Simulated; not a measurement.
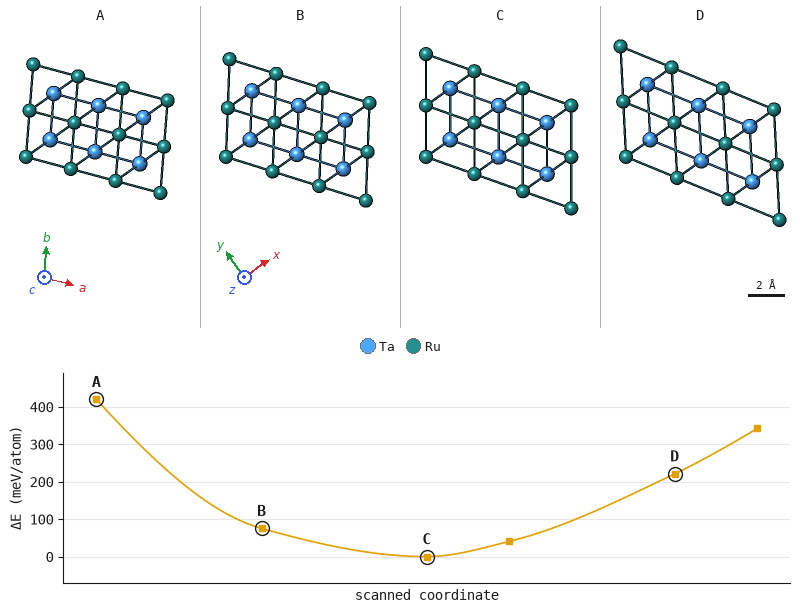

Frames of a one-coordinate scan of solid TaRu (Cmmm). x, y and z are the Cartesian axes of the input. Style: ball-and-stick. Shown: the cell of the calculation, repeated 3 × 2 × 2 with one cell outlined, along the c axis.

Theory: DFT r2SCAN, scalar-relativistic, plane waves, PAW. (plane-wave cutoff 500 eV; k-point mesh 18 × 18 × 12; occupations gaussian; smearing width 0.15 eV; no spin polarisation). Energies (free energies at the smearing named) are counted from the cell as listed in its source, which wasn't relaxed.

Q: What is being scanned?

A: The cell is strained along y alone, with the atoms kept at their fractional coordinates. In the frames the strain is −0.15 (A), −0.075 (B), 0.00 (C), 0.1125 (D). The lowest computed point lies at the strain 0.00 (0 meV/atom). At the ends of the scan the energy is 420 meV/atom (−0.15) and 342 meV/atom (0.15). The unrelaxed reference is under a pressure of −5.2 GPa, which tilts the curve. The distortion keeps the space group Cmmm. At the strain −0.15 the cell of the drawing goes a 2.867 → 2.588 Å, b 2.867 → 2.588 Å, γ 109.5° → 100.5°.

Run times: 6 of the runs behind this (r2SCAN single point; inputs of 2 atoms) took 82 s to 2.1 min of wall time each (median 95 s), on one thread of Intel Xeon at 2.5 GHz (Skylake/Cascade Lake). The hosts were shared, so the times are rough. The program was a development build.
